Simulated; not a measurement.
System: HfIr$_{3}$.

Input file:

```
crystal:
  lattice:
    - [3.9421584362, 0.0, 0.0]
    - [0.0, 3.9421584362, 0.0]
    - [0.0, 0.0, 3.9421584362]
  atoms:
    - { symbol: Hf, position: [0.0, 0.0, 0.0] }
    - { symbol: Ir, position: [0.0, 0.5, 0.5] }
    - { symbol: Ir, position: [0.5, 0.0, 0.5] }
    - { symbol: Ir, position: [0.5, 0.5, 0.0] }
basis:
  ecutwfc: 500
kpoints:
  mp_grid: { grid: [12, 12, 12] }
  band_path:
    path:
      - [[0.0, 0.0, 0.0], [0.0, 0.5, 0.0], [0.5, 0.5, 0.0], [0.0, 0.0, 0.0], [0.5, 0.5, 0.5], [0.0, 0.5, 0.0]]
      - [[0.5, 0.5, 0.5], [0.5, 0.5, 0.0]]
    npoints: 14
hamiltonian:
  xc: r2scan
scf:
  occupations: { method: gaussian, width: 0.1 }
  n_extra_bands: 10
output:
  forces: true
  stress: true
  eigenvalues: true
  populations: true
  dos: { projected: true, de: 0.02, nscf_kmesh: { grid: [18, 18, 18] } }
  bader: true
  write_density: true
  write_potential: true
  elf: true
  volumetric_format: npy
```

Command:

```sh
dft run input.yaml --threads 1 --pin off --max-ram 2560MiB --backend cpu --events-out ev --progress --plain --runs-dir out
```

Below, planes, directions and counts refer to the conventional cell (a = 3.94 Å, b = 3.94 Å, c = 3.94 Å, α = 90.00°, β = 90.00°, γ = 90.00°).

Space group Pm-3m; computed without spin polarisation.

Theory: DFT r2SCAN, scalar-relativistic, plane waves, PAW.

**What can the converged valence pseudo-density and electron localisation function tell about the bonding?**

Hf–Ir (2.79 Å): the density is about 0.35 e/Å³ at the midpoint; the ELF is about 0.30 at the midpoint (no localised pair shows between them).
Bader's partition of the density gives Hf +1.90 and Ir −0.63 e.

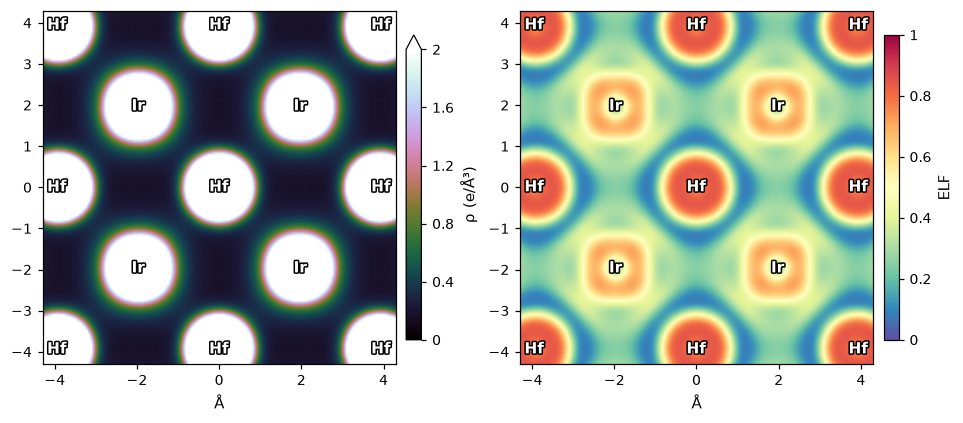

Computed valence pseudo-density and electron localisation function on the (010) plane of the conventional cell, in this order. 

The density is the valence pseudo-density of a PAW calculation; it isn't the true density close to the nuclei.

A run of the r2SCAN single point behind this (4 atoms in its input) took 1.8 min on one thread of Arm Neoverse V1. The host was shared, so the time is rough. The program was a development build.
